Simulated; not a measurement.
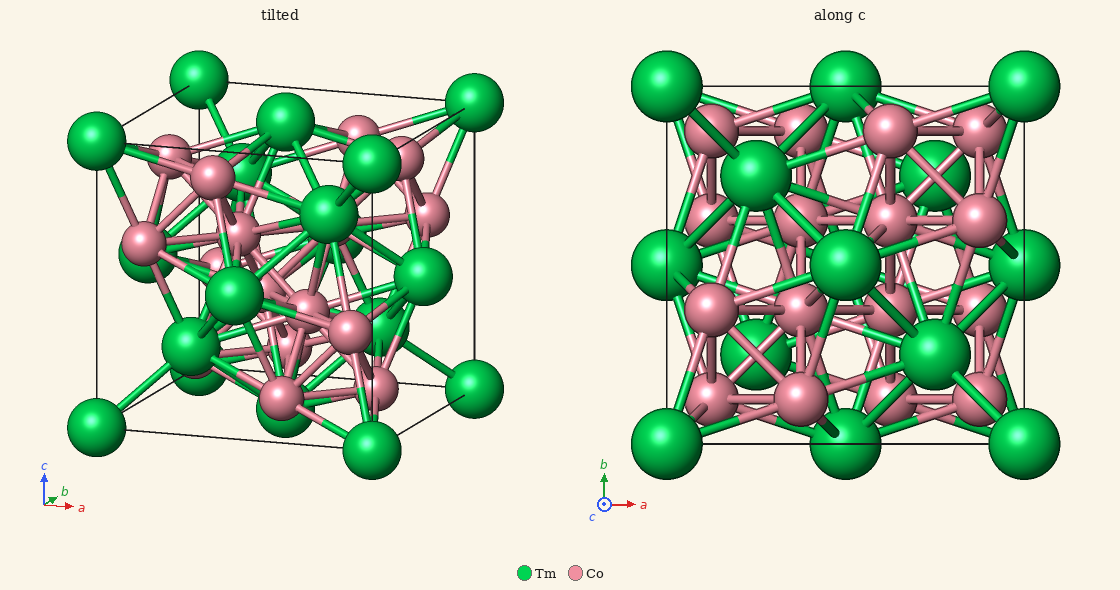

The crystal in a ball-and-stick representation, seen slightly off an axis and along the c axis. The frame is the conventional unit cell; atoms at its boundary are shown with their periodic copies.

Cell constants: a = 7.09 Å, b = 7.09 Å, c = 7.09 Å, α = 90.00°, β = 90.00°, γ = 90.00°.

The composition is TmCo$_{2}$.

To which lattice type does it belong?

Answer. Face-centred cubic.

What is the name of this structure type?

Answer. Cubic Laves phase (C15, MgCu₂ type).

How many neighbours does Co have, and of what kind?

Answer. Six Tm and six Co (about 2.9 Å to Tm, 2.5 Å to Co).

This is a structure as deposited in the Crystallography Open Database, scaled to 98.0 % of the listed volume, not relaxed. The program was used for an electronic-structure calculation on it.

Timing: the run behind this (6 atoms in its input) took 3.7 min (wall time) on 2 threads (processor not recorded). The program was a development build.
